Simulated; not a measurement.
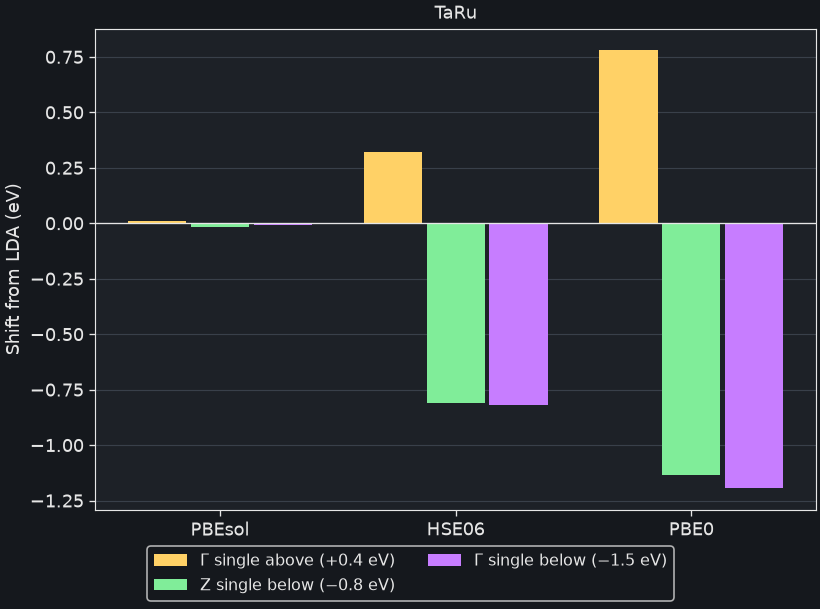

Levels near the Fermi level of TaRu, space group P4/mmm, 2 atoms in the cell (a = 3.053 Å, c = 3.389 Å (tetragonal axes)), a metal, by four methods on one cell, as shifts from LDA. Each level is counted from the Fermi level of its run and named by k point, degeneracy (spin aside) and side; the legend gives its LDA energy. The cell is at −10 GPa in LDA.

> Which method departs most from LDA, and how?

PBE0: it moves Γ single above by +0.78 eV, Z single below by −1.13 eV and Γ single below by −1.19 eV. Exact exchange pushes filled levels down from the Fermi level and so widens the occupied bands.

```csv
method,Γ single above (eV),Z single below (eV),Γ single below (eV)
LDA,0.40,−0.84,−1.53
PBEsol,0.41,−0.86,−1.54
HSE06,0.72,−1.66,−2.35
PBE0,1.18,−1.98,−2.73
```

Settings. LDA: built-in PAW, 9×9×8 k mesh, 420 eV cutoff, Fermi-Dirac smearing of 0.05 eV. PBEsol: built-in PAW, 9×9×8 k mesh, 420 eV cutoff, Fermi-Dirac smearing of 0.05 eV. HSE06: built-in PAW, 6×6×6 k mesh, 420 eV cutoff, Fermi-Dirac smearing of 0.05 eV. PBE0: built-in PAW, 6×6×6 k mesh, 420 eV cutoff, Fermi-Dirac smearing of 0.05 eV. No run carries moments or holds spin-orbit coupling.

Spin-orbit coupling is left out, which matters for Ta. The PAW data sets were made with another functional. HSE06 and PBE0: the k mesh is thin for exact exchange. PBE0: unscreened exact exchange wrongly thins out the states at the Fermi level of a metal. The meshes or smearings differ, which moves the Fermi levels.

Wall-clock times with 2 atoms in the input: PBEsol single point, 3.2 s on one thread; LDA single point, 7.4 s on 2 threads; PBE0 single point, 24 s on one NVIDIA H100 GPU, with 2 threads; HSE06 single point, 41 s on one NVIDIA H100 GPU, with 2 threads. They ran on 1 to 2 threads of various AMD EPYC and Intel Xeon processors, plus one NVIDIA H100 GPU for 2 of the runs. This isn't a like-for-like benchmark. The hosts were shared, so the times are rough. The program was a development build.
